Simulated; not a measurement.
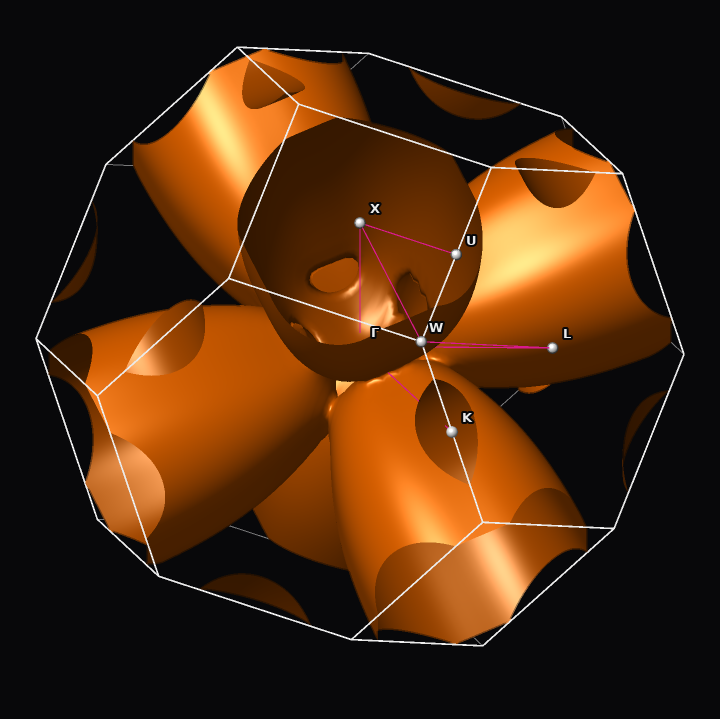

A computed Fermi surface in the first Brillouin zone. One band crosses. The brighter face of a sheet looks towards empty states.

**Which lattice has this zone with these labels?**

Face-centred cubic.

**What do the sheets look like?**

The orange sheet: a sheet that is open in all directions, neither an electron nor a hole pocket (the band is filled at X and empty at Γ and L). The shape of the surface of the orange sheet changes its kind within 0.06 eV of this level, so small parts may appear, vanish, join or separate.

The surface was computed for ThP (Fm-3m); other compounds with the same structure and electron count can look alike.

Computed with DFT r2SCAN, scalar-relativistic, plane waves, PAW; levels and slopes on a dense k mesh at the converged density. No spin polarisation. Mesh 34×34×34, interpolated with the band slopes. The geometry was not relaxed.

Spin-orbit coupling is left out; with Th it can split, shift or remove sheets. Necks and pockets thinner than about two mesh steps aren't resolved, so separate pockets may in truth be joined.

Timing: the run behind this (2 atoms in its input) took 73 s of wall time on one thread of Arm Neoverse V1, with a peak memory of 0.81 GiB. Command: `dft run input.yaml --threads 1 --pin off --max-ram 3072MiB --backend cpu --events-out ev --progress --plain --runs-dir out`. The host was shared, and the program was a development build.
